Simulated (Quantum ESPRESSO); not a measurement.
Run report: TiSe$_{2}$, relaxation of cell and atoms (part 1 of 4)

The run: relaxation of cell and atoms of TiSe$_{2}$ (P-3m1, 3 atoms in the cell). Method and program: Kohn-Sham DFT of a periodic cell, LDA, PseudoDojo 0.4.1 SR LDA standard, no spin polarisation (Quantum ESPRESSO 7.5).

The structure derives from an entry of the Crystallography Open Database.

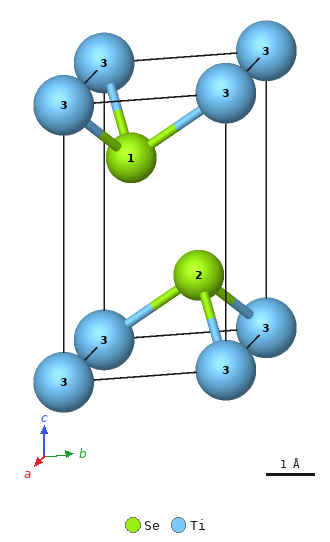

Fig. 1: The input geometry (ball-and-stick view of the cell of the calculation, seen slightly off an axis; atoms are numbered from 1 in the order of the input). Near neighbours in the crystal (not all of them lie inside the picture): Se has 3 Ti at 2.55 Å; Ti has 6 Se at 2.55 Å.

## Input file
```
&CONTROL
  calculation = 'vc-relax'
  prefix = 'pwscf'
  outdir = './tmp'
  pseudo_dir = './pseudo'
  tprnfor = .true.
  tstress = .true.
  disk_io = 'low'
  nstep = 40
  forc_conv_thr = 0.0004
  etot_conv_thr = 1d-05
/
&SYSTEM
  ibrav = 0
  nat = 3
  ntyp = 2
  ecutwfc = 86
  nbnd = 31
  occupations = 'smearing'
  smearing = 'fd'
  degauss = 0.00367493
/
&ELECTRONS
  conv_thr = 6d-10
  electron_maxstep = 120
  mixing_beta = 0.5
/
&IONS
  ion_dynamics = 'bfgs'
/
&CELL
  cell_dynamics = 'bfgs'
  press = 0
  press_conv_thr = 0.3
/
ATOMIC_SPECIES
Se    78.9710 Se.upf
Ti    47.8670 Ti.upf
CELL_PARAMETERS bohr
   6.6820715767    0.0000000000    0.0000000000
  -3.3410357883    5.7868437353    0.0000000000
   0.0000000000    0.0000000000   11.3459156523
ATOMIC_POSITIONS bohr
Se     3.3410357887    1.9289479116    8.4504379778
Se    -0.0000000003    3.8578958238    2.8954776745
Ti     0.0000000000    0.0000000000    0.0000000000
K_POINTS automatic
9 9 5 0 0 0
```

Machine: 1 thread of Intel Xeon @ 2.50GHz (Skylake/Cascade Lake), 16 GiB of memory available, shared host.

Command:
```bash
OMP_NUM_THREADS=1 pw.x -in pw.in > pw.out
```

## What the program printed
```
This program is part of the open-source Quantum ESPRESSO suite
     for quantum simulation of materials; please cite
         "P. Giannozzi et al., J. Phys.:Condens. Matter 21 395502 (2009);
         "P. Giannozzi et al., J. Phys.:Condens. Matter 29 465901 (2017);
         "P. Giannozzi et al., J. Chem. Phys. 152 154105 (2020);
          URL
     in publications or presentations arising from this work. More details at

     Message from routine setup:
     using ibrav=0 with symmetry is DISCOURAGED, use correct ibrav instead

     G-vector sticks info
     --------------------
     sticks:   dense  smooth     PW     G-vecs:    dense   smooth      PW
     Sum        1057    1057    301                47203    47203    7307

     Using Slab Decomposition

     bravais-lattice index     =            0
     lattice parameter (alat)  =       6.6821  a.u.
     unit-cell volume          =     438.7250 (a.u.)^3
     number of atoms/cell      =            3
     number of atomic types    =            2
     number of electrons       =        44.00
     number of Kohn-Sham states=           31
     kinetic-energy cutoff     =      86.0000  Ry
     charge density cutoff     =     344.0000  Ry
     scf convergence threshold =      6.0E-10
     mixing beta               =       0.5000
     number of iterations used =            8  plain     mixing
     energy convergence thresh.=      1.0E-05
     force convergence thresh. =      4.0E-04
     press convergence thresh. =      3.0E-01
     Exchange-correlation= SLA  PW   NOGX NOGC
                           (   1   4   0   0   0   0   0)
     nstep                     =           40

     celldm(1)=   6.682072  celldm(2)=   0.000000  celldm(3)=   0.000000
     celldm(4)=   0.000000  celldm(5)=   0.000000  celldm(6)=   0.000000

     crystal axes: (cart. coord. in units of alat)
               a(1) = (   1.000000   0.000000   0.000000 )
               a(2) = (  -0.500000   0.866025   0.000000 )
               a(3) = (   0.000000   0.000000   1.697964 )

     reciprocal axes: (cart. coord. in units 2 pi/alat)
               b(1) = (  1.000000  0.577350 -0.000000 )
               b(2) = (  0.000000  1.154701  0.000000 )
               b(3) = (  0.000000 -0.000000  0.588941 )

     PseudoPot. # 1 for Se read from file:
     Se.upf
     Pseudo is Norm-conserving + core correction, Zval = 16.0
     Generated using ONCVPSP code by D. R. Hamann
     Using radial grid of 1198 points,  6 beta functions with:
                l(1) =   0
                l(2) =   0
                l(3) =   1
                l(4) =   1
                l(5) =   2
                l(6) =   2

     PseudoPot. # 2 for Ti read from file:
     Ti.upf
     Pseudo is Norm-conserving + core correction, Zval = 12.0
     Generated using ONCVPSP code by D. R. Hamann
     Using radial grid of 1568 points,  6 beta functions with:
                l(1) =   0
                l(2) =   0
                l(3) =   1
                l(4) =   1
                l(5) =   2
                l(6) =   2

     atomic species   valence    mass     pseudopotential
     Se               16.00    78.97100     Se( 1.00)
     Ti               12.00    47.86700     Ti( 1.00)

     12 Sym. Ops., with inversion, found

   Cartesian axes

     site n.     atom                  positions (alat units)
         1        Se     tau(   1) = (   0.5000000   0.2886751   1.2646434  )
         2        Se     tau(   2) = (  -0.0000000   0.5773503   0.4333204  )
         3        Ti     tau(   3) = (   0.0000000   0.0000000   0.0000000  )

     number of k points=    50  Fermi-Dirac smearing, width (Ry)=  0.0037
                       cart. coord. in units 2pi/alat
        k(    1) = (   0.0000000   0.0000000   0.0000000), wk =   0.0049383
        k(    2) = (   0.0000000   0.0000000   0.1177881), wk =   0.0098765
        k(    3) = (   0.0000000   0.0000000   0.2355763), wk =   0.0098765
        k(    4) = (   0.0000000   0.1283001   0.0000000), wk =   0.0296296
        k(    5) = (   0.0000000   0.1283001   0.1177881), wk =   0.0296296
        k(    6) = (   0.0000000   0.1283001   0.2355763), wk =   0.0296296
        k(    7) = (   0.0000000   0.2566001   0.0000000), wk =   0.0296296
        k(    8) = (   0.0000000   0.2566001   0.1177881), wk =   0.0296296
        k(    9) = (   0.0000000   0.2566001   0.2355763), wk =   0.0296296
        k(   10) = (   0.0000000   0.3849002   0.0000000), wk =   0.0296296
        k(   11) = (   0.0000000   0.3849002   0.1177881), wk =   0.0296296
        k(   12) = (   0.0000000   0.3849002   0.2355763), wk =   0.0296296
        k(   13) = (   0.0000000   0.5132002   0.0000000), wk =   0.0296296
        k(   14) = (   0.0000000   0.5132002   0.1177881), wk =   0.0296296
        k(   15) = (   0.0000000   0.5132002   0.2355763), wk =   0.0296296
        k(   16) = (   0.1111111   0.1924501   0.0000000), wk =   0.0296296
        k(   17) = (   0.1111111   0.1924501   0.1177881), wk =   0.0592593
        k(   18) = (   0.1111111   0.1924501   0.2355763), wk =   0.0592593
        k(   19) = (   0.1111111   0.3207501   0.0000000), wk =   0.0592593
        k(   20) = (   0.1111111   0.3207501   0.1177881), wk =   0.0592593
        k(   21) = (   0.1111111   0.3207501   0.2355763), wk =   0.0592593
        k(   22) = (   0.1111111   0.4490502   0.0000000), wk =   0.0592593
        k(   23) = (   0.1111111   0.4490502   0.1177881), wk =   0.0592593
        k(   24) = (   0.1111111   0.4490502   0.2355763), wk =   0.0592593
        k(   25) = (   0.1111111   0.5773503   0.0000000), wk =   0.0296296
        k(   26) = (   0.1111111   0.5773503   0.1177881), wk =   0.0592593
        k(   27) = (   0.1111111   0.5773503   0.2355763), wk =   0.0592593
        k(   28) = (   0.2222222   0.3849002   0.0000000), wk =   0.0296296
        k(   29) = (   0.2222222   0.3849002   0.1177881), wk =   0.0592593
        k(   30) = (   0.2222222   0.3849002   0.2355763), wk =   0.0592593
        k(   31) = (   0.2222222   0.5132002   0.0000000), wk =   0.0592593
        k(   32) = (   0.2222222   0.5132002   0.1177881), wk =   0.0592593
        k(   33) = (   0.2222222   0.5132002   0.2355763), wk =   0.0592593
        k(   34) = (   0.3333333   0.5773503   0.0000000), wk =   0.0098765
        k(   35) = (   0.3333333   0.5773503   0.1177881), wk =   0.0197531
        k(   36) = (   0.3333333   0.5773503   0.2355763), wk =   0.0197531
        k(   37) = (   0.0000000   0.1283001  -0.1177881), wk =   0.0296296
        k(   38) = (   0.0000000   0.1283001  -0.2355763), wk =   0.0296296
        k(   39) = (   0.0000000   0.2566001  -0.1177881), wk =   0.0296296
        k(   40) = (   0.0000000   0.2566001  -0.2355763), wk =   0.0296296
        k(   41) = (   0.0000000   0.3849002  -0.1177881), wk =   0.0296296
        k(   42) = (   0.0000000   0.3849002  -0.2355763), wk =   0.0296296
        k(   43) = (   0.0000000   0.5132002  -0.1177881), wk =   0.0296296
        k(   44) = (   0.0000000   0.5132002  -0.2355763), wk =   0.0296296
        k(   45) = (  -0.1111111   0.3207501  -0.1177881), wk =   0.0592593
        k(   46) = (  -0.1111111   0.3207501  -0.2355763), wk =   0.0592593
        k(   47) = (  -0.1111111   0.4490502  -0.1177881), wk =   0.0592593
        k(   48) = (  -0.1111111   0.4490502  -0.2355763), wk =   0.0592593
        k(   49) = (  -0.2222222   0.5132002  -0.1177881), wk =   0.0592593
        k(   50) = (  -0.2222222   0.5132002  -0.2355763), wk =   0.0592593

     Dense  grid:    47203 G-vectors     FFT dimensions: (  40,  40,  72)

     Initial potential from superposition of free atoms

     starting charge      43.9985, renormalised to      44.0000
     Starting wfcs are   28 randomized atomic wfcs +    3 random wfcs

     Self-consistent Calculation

     iteration #  1     ecut=    86.00 Ry     beta= 0.50
     Davidson diagonalization with overlap
     ethr =  1.00E-02,  avg # of iterations =  5.8

     Threshold (ethr) on eigenvalues was too large:
     Diagonalizing with lowered threshold

     Davidson diagonalization with overlap
     ethr =  2.45E-04,  avg # of iterations =  3.4

     total energy              =    -603.63470636 Ry
     estimated scf accuracy    <       0.11292445 Ry

     iteration #  2     ecut=    86.00 Ry     beta= 0.50
     Davidson diagonalization with overlap
     ethr =  2.57E-04,  avg # of iterations =  2.5

     total energy              =    -603.60133745 Ry
     estimated scf accuracy    <       0.37433467 Ry

     iteration #  3     ecut=    86.00 Ry     beta= 0.50
     Davidson diagonalization with overlap
     ethr =  2.57E-04,  avg # of iterations =  2.3

     total energy              =    -603.66108285 Ry
     estimated scf accuracy    <       0.09326265 Ry

     iteration #  4     ecut=    86.00 Ry     beta= 0.50
     Davidson diagonalization with overlap
     ethr =  2.12E-04,  avg # of iterations =  1.0

     total energy              =    -603.66773457 Ry
     estimated scf accuracy    <       0.00251725 Ry

     iteration #  5     ecut=    86.00 Ry     beta= 0.50
     Davidson diagonalization with overlap
     ethr =  5.72E-06,  avg # of iterations =  5.5

     total energy              =    -603.66805819 Ry
     estimated scf accuracy    <       0.00023550 Ry

     iteration #  6     ecut=    86.00 Ry     beta= 0.50
     Davidson diagonalization with overlap
     ethr =  5.35E-07,  avg # of iterations =  1.3

     total energy              =    -603.66808579 Ry
     estimated scf accuracy    <       0.00000326 Ry

     iteration #  7     ecut=    86.00 Ry     beta= 0.50
     Davidson diagonalization with overlap
     ethr =  7.40E-09,  avg # of iterations =  2.7

     total energy              =    -603.66808617 Ry
     estimated scf accuracy    <       0.00000062 Ry

     iteration #  8     ecut=    86.00 Ry     beta= 0.50
     Davidson diagonalization with overlap
     ethr =  1.42E-09,  avg # of iterations =  1.9

     total energy              =    -603.66808627 Ry
     estimated scf accuracy    <       0.00000004 Ry

     iteration #  9     ecut=    86.00 Ry     beta= 0.50
     Davidson diagonalization with overlap
     ethr =  8.53E-11,  avg # of iterations =  2.6

     End of self-consistent calculation

          k = 0.0000 0.0000 0.0000 (  5829 PWs)   bands (ev):

   -47.2224 -37.7063 -37.7063 -37.7061 -37.7061 -37.6938 -37.6938 -37.6932
   -37.6932 -37.6858 -37.6854 -23.7689 -23.7540 -23.7540  -4.2143  -2.7895
     4.4173   7.4776   7.4776   9.9850  10.2015  10.2015  10.2662  10.2662
    10.3708  13.1096  13.1096  15.3618  15.3658  19.1794  19.1794

          k = 0.0000 0.0000 0.1178 (  5829 PWs)   bands (ev):

   -47.2224 -37.7065 -37.7065 -37.7060 -37.7060 -37.6938 -37.6938 -37.6932
   -37.6932 -37.6858 -37.6854 -23.7689 -23.7540 -23.7540  -4.1201  -2.9471
     4.7896   7.4963   7.4963   8.9468  10.1764  10.1764  10.2068  10.2068
    10.7829  13.2245  13.2245  15.4952  16.0105  19.1794  19.1794

          k = 0.0000 0.0000 0.2356 (  5890 PWs)   bands (ev):

   -47.2224 -37.7066 -37.7066 -37.7059 -37.7059 -37.6937 -37.6937 -37.6933
   -37.6933 -37.6857 -37.6855 -23.7690 -23.7540 -23.7540  -3.8874  -3.2767
     5.7106   7.5279   7.5279   7.5367  10.0642  10.0642  10.1888  10.1888
    10.9433  13.4079  13.4079  15.7803  17.0168  19.1580  19.1581

          k = 0.0000 0.1283 0.0000 (  5887 PWs)   bands (ev):

   -47.2215 -37.7063 -37.7062 -37.7061 -37.7060 -37.6939 -37.6938 -37.6932
   -37.6931 -37.6857 -37.6853 -23.7665 -23.7649 -23.7565  -4.0823  -2.7464
     4.5959   7.1733   7.5158   8.9800   9.5200   9.9146  10.2510  10.7618
    10.8313  12.7853  13.0629  16.0854  16.2908  18.7719  19.7070

          k = 0.0000 0.1283 0.1178 (  5898 PWs)   bands (ev):

   -47.2215 -37.7064 -37.7062 -37.7060 -37.7059 -37.6938 -37.6938 -37.6933
   -37.6932 -37.6857 -37.6853 -23.7666 -23.7649 -23.7565  -3.9923  -2.8914
     4.9303   7.1684   7.5033   8.7559   9.2332   9.5509  10.3227  10.8604
    11.1538  12.8024  12.9635  16.2703  16.7547  18.5955  19.8064

          k = 0.0000 0.1283 0.2356 (  5887 PWs)   bands (ev):

   -47.2215 -37.7065 -37.7064 -37.7059 -37.7058 -37.6937 -37.6937 -37.6934
   -37.6933 -37.6856 -37.6854 -23.7666 -23.7649 -23.7565  -3.7652  -3.2049
     5.7866   6.8283   7.5404   8.2092   8.8183   9.4620  10.3372  10.8143
    11.3823  12.8098  13.1345  16.5494  17.6275  18.3697  19.1992

          k = 0.0000 0.2566 0.0000 (  5921 PWs)   bands (ev):

   -47.2193 -37.7063 -37.7059 -37.7058 -37.7055 -37.6940 -37.6939 -37.6933
   -37.6930 -37.6854 -37.6851 -23.7928 -23.7627 -23.7601  -3.7164  -2.6377
     5.1029   6.5461   7.3347   7.5861   8.9093   9.2757  10.0983  11.0496
    11.0924  12.8571  13.1097  16.8073  17.2605  18.5921  19.1553

          k = 0.0000 0.2566 0.1178 (  5916 PWs)   bands (ev):

   -47.2193 -37.7062 -37.7060 -37.7057 -37.7056 -37.6939 -37.6938 -37.6934
   -37.6931 -37.6854 -37.6851 -23.7928 -23.7627 -23.7601  -3.6458  -2.7386
     5.2492   6.6531   7.0954   7.5255   9.0215   9.3347  10.0289  11.1748
    11.4172  12.4160  12.8565  16.6028  17.0499  18.6444  19.3350

          k = 0.0000 0.2566 0.2356 (  5885 PWs)   bands (ev):

   -47.2193 -37.7061 -37.7061 -37.7059 -37.7054 -37.6938 -37.6937 -37.6935
   -37.6932 -37.6853 -37.6852 -23.7928 -23.7627 -23.7601  -3.4431  -2.9997
     5.7121   6.3844   7.3405   7.5442   8.6728   8.9764  10.1306  11.2052
    11.6826  12.1563  12.8471  16.5923  17.1880  18.3147  19.8908

          k = 0.0000 0.3849 0.0000 (  5919 PWs)   bands (ev):

   -47.2168 -37.7063 -37.7057 -37.7054 -37.7049 -37.6940 -37.6939 -37.6934
   -37.6929 -37.6851 -37.6848 -23.8241 -23.7697 -23.7529  -3.2160  -2.5279
     5.5417   5.8823   6.3426   7.5875   8.2991   8.5444   9.9441  11.1048
    11.3283  13.0945  13.2947  16.4288  16.8482  17.4901  19.4670

          k = 0.0000 0.3849 0.1178 (  5926 PWs)   bands (ev):

   -47.2168 -37.7062 -37.7058 -37.7053 -37.7051 -37.6939 -37.6938 -37.6936
   -37.6930 -37.6851 -37.6848 -23.8241 -23.7697 -23.7529  -3.1924  -2.5512
     5.2592   5.8339   6.5473   7.4772   8.7327   8.8388   9.7940  11.1424
    11.5929  12.5391  13.0262  15.9374  16.1731  18.8221  19.3241

          k = 0.0000 0.3849 0.2356 (  5915 PWs)   bands (ev):

   -47.2168 -37.7063 -37.7057 -37.7053 -37.7051 -37.6939 -37.6937 -37.6936
   -37.6932 -37.6850 -37.6849 -23.8241 -23.7697 -23.7530  -3.0597  -2.7067
     5.2279   5.6395   7.0455   7.4364   8.7079   8.8061   9.7805  11.1991
    11.5910  12.5101  12.8327  15.8697  15.9081  18.2937  19.1695

          k = 0.0000 0.5132 0.0000 (  5901 PWs)   bands (ev):

   -47.2152 -37.7064 -37.7055 -37.7052 -37.7046 -37.6939 -37.6939 -37.6937
   -37.6928 -37.6849 -37.6846 -23.8444 -23.7743 -23.7482  -2.7611  -2.5270
     4.7243   6.0552   6.6713   7.4332   7.5237   8.4208   9.8518  11.0916
    11.4624  13.0030  13.4292  16.0183  16.5204  17.1794  19.7490

          k = 0.0000 0.5132 0.1178 (  5921 PWs)   bands (ev):

   -47.2152 -37.7064 -37.7055 -37.7051 -37.7047 -37.6939 -37.6938 -37.6938
   -37.6929 -37.6848 -37.6847 -23.8444 -23.7743 -23.7482  -2.8083  -2.4666
     4.6491   5.6432   6.7960   7.4153   8.1098   8.6056   9.7666  11.0915
    11.5169  12.9488  13.1986  15.2907  16.1564  18.1985  18.7725

          k = 0.0000 0.5132 0.2356 (  5923 PWs)   bands (ev):

   -47.2152 -37.7064 -37.7055 -37.7049 -37.7049 -37.6940 -37.6937 -37.6936
   -37.6931 -37.6848 -37.6847 -23.8444 -23.7743 -23.7483  -2.7940  -2.4742
     4.6177   5.3020   7.0484   7.3212   8.6177   8.7935   9.6024  11.1013
    11.4818  12.9157  13.2693  14.9710  15.7120  17.2378  18.8932

          k = 0.1111 0.1925 0.0000 (  5906 PWs)   bands (ev):

   -47.2200 -37.7063 -37.7060 -37.7058 -37.7057 -37.6940 -37.6939 -37.6932
   -37.6931 -37.6855 -37.6851 -23.7833 -23.7630 -23.7608  -3.8330  -2.6700
     4.9398   6.7621   7.4962   7.9230   8.7311   9.5804  10.2735  11.0239
    11.0526  12.7200  12.9884  17.0923  17.3506  18.3863  19.4904

          k = 0.1111 0.1925 0.1178 (  5903 PWs)   bands (ev):

   -47.2200 -37.7063 -37.7060 -37.7059 -37.7056 -37.6939 -37.6938 -37.6933
   -37.6931 -37.6855 -37.6852 -23.7833 -23.7630 -23.7608  -3.7484  -2.7967
     5.1973   6.7572   7.4538   7.8912   8.7288   9.1838  10.3732  10.9397
    11.2914  12.7515  12.8125  17.2943  17.4339  18.4248  18.7962

          k = 0.1111 0.1925 0.2356 (  5875 PWs)   bands (ev):

   -47.2200 -37.7062 -37.7061 -37.7060 -37.7055 -37.6939 -37.6936 -37.6934
   -37.6933 -37.6854 -37.6853 -23.7833 -23.7631 -23.7608  -3.5333  -3.0775
     5.8149   6.5026   7.4391   7.9927   8.5021   8.7073  10.4375  10.9646
    11.5953  12.4018  12.8494  17.5950  17.8291  18.2631  18.4643

          k = 0.1111 0.3208 0.0000 (  5920 PWs)   bands (ev):

   -47.2176 -37.7063 -37.7057 -37.7055 -37.7053 -37.6941 -37.6939 -37.6933
   -37.6930 -37.6852 -37.6849 -23.8105 -23.7709 -23.7552  -3.3975  -2.5563
     5.5648   6.1688   6.5625   7.4775   8.1136   8.8342  10.2638  11.1798
    11.2640  12.5233  13.3611  17.2994  17.7270  17.8098  19.1618

          k = 0.1111 0.3208 0.1178 (  5905 PWs)   bands (ev):

   -47.2176 -37.7062 -37.7058 -37.7054 -37.7053 -37.6940 -37.6938 -37.6934
   -37.6931 -37.6852 -37.6849 -23.8105 -23.7709 -23.7552  -3.3420  -2.6268
     5.4539   6.2777   6.5722   7.4370   8.2600   8.9800  10.1694  11.1446
    11.5278  12.2853  13.0490  16.8210  17.2680  18.2385  19.1439

          k = 0.1111 0.3208 0.2356 (  5899 PWs)   bands (ev):
```

The LDA cell relaxation behind this (3 atoms in its input) took 26 min of wall time on one thread of Intel Xeon Platinum 8259CL (Skylake/Cascade Lake). The machine was shared with other jobs.
